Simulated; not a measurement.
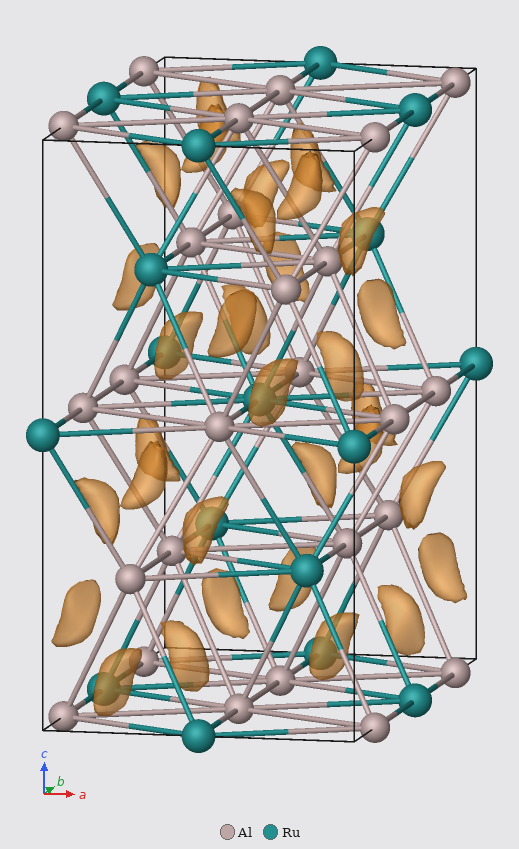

Figure. Al₂Ru. Isosurface of the ELF at 0.65 (orange), seen slightly off an axis. Only the valence region is drawn (cores and ρ < 0.01 e/Å³ removed). Sticks mark near contacts.

Space group Fddd; a structure from a database of computed crystals, not necessarily the ambient phase; changed on purpose from its base cell (volume × 0.94, shape and atoms relaxed); computed pressure about 13 GPa in this cell; computed without spin polarisation.

Method: DFT r2SCAN, scalar-relativistic, plane waves, PAW.

In a PAW calculation such maps are meaningful between the atoms, not at the nuclei.

Input file:

```
crystal:
  lattice:
    - [0.0, 3.9022359445, 4.3083340584]
    - [2.3052671139, 0.0, 4.3083340584]
    - [2.3052671139, 3.9022359445, 0.0]
  atoms:
    - { symbol: Al, position: [0.0794346748, 0.4205653252, 0.0794346748] }
    - { symbol: Al, position: [0.4205653252, 0.0794346748, 0.4205653252] }
    - { symbol: Al, position: [0.1705653252, 0.8294346748, 0.1705653252] }
    - { symbol: Al, position: [0.8294346748, 0.1705653252, 0.8294346748] }
    - { symbol: Ru, position: [0.75, 0.75, 0.75] }
    - { symbol: Ru, position: [0.5, 0.5, 0.5] }
basis:
  ecutwfc: 500
kpoints:
  mp_grid: { grid: [10, 10, 10] }
hamiltonian:
  xc: r2scan
scf:
  occupations: { method: gaussian, width: 0.01 }
output:
  forces: true
  stress: true
  eigenvalues: true
  write_density: true
  write_potential: true
  elf: true
  volumetric_format: npy
relax:
  adjacent_minimum: "off"
  f_tol: 0.01
  max_steps: 30
  cell: { stress_tol: 0.1, fix: [volume] }
```

Run with:

```sh
dft run input.yaml --threads 1 --pin off --max-ram 2560MiB --backend cpu --events-out ev --progress --plain --runs-dir out
```

Below, planes, directions and counts refer to the conventional cell (a = 4.61 Å, b = 7.79 Å, c = 8.63 Å, α = 90.00°, β = 90.00°, γ = 90.00°).

The fields are those of the relaxed geometry.

Identify the bonds, lone pairs and shells in this picture.

Answer. At this value the surface marks out 32 pockets between the atoms, centred on no nucleus (multi-centre or interstitial), counted in one cell of 24 atoms. Any copies at cell faces, edges or corners count once.

Values along some short contacts:
Al–Ru (2.52 Å): the ELF is about 0.40 at the midpoint. Al–Al (2.54 Å): the ELF peaks at about 0.60 between the atoms.

Cost: the r2SCAN fixed-volume relaxation behind this (6 atoms in its input) took 94 s (wall time) on one thread of Intel Xeon 6975P-C (Granite Rapids), with a peak memory of 0.91 GiB. The host was shared with other jobs. The program was a development build.
